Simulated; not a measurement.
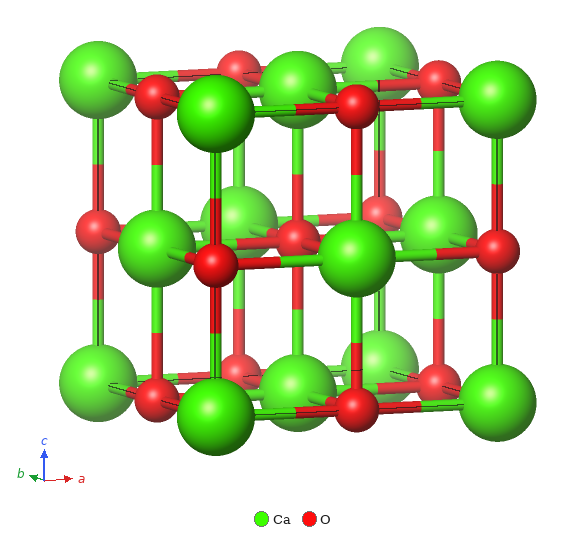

A ball-and-stick rendering, viewed slightly off an axis. The edges of the conventional unit cell are marked.

Lattice: a = 5.290 Å, b = 5.290 Å, c = 5.290 Å, α = 90.00°, β = 90.00°, γ = 90.00°.

The bonds drawn are Ca–O up to 3.15 Å (cut-off distances).

Q: Read off the composition.

A: CaO. The cell holds 4 Ca, 4 O, counting shared atoms by their share.

Q: What kind of lattice is this?

A: Face-centred cubic.

Q: Identify the space group.

A: Fm-3m (No. 225), with Ca on 4a and O on 4b.

Q: Which known structure type is this?

A: Rock salt (NaCl type).

Q: Give the coordination environment of O.

A: Six Ca in an octahedral arrangement at about 2.6 Å.

Its origin is a measured structure from the Crystallography Open Database. The cell was then strained or its atoms displaced on purpose. It was run through an electronic-structure code as a DFT input.

At this level of theory the run's own cell isn't at rest (stretched, at -18 GPa), so its distances can differ from those at equilibrium, the more so the softer the solid.

Cost: the r2SCAN single point behind this (2 atoms in its input) took 3.2 s of wall time on one thread of Arm Neoverse V1, with a peak memory of 0.38 GiB. The host was shared, so the time is rough. The program was a development build.
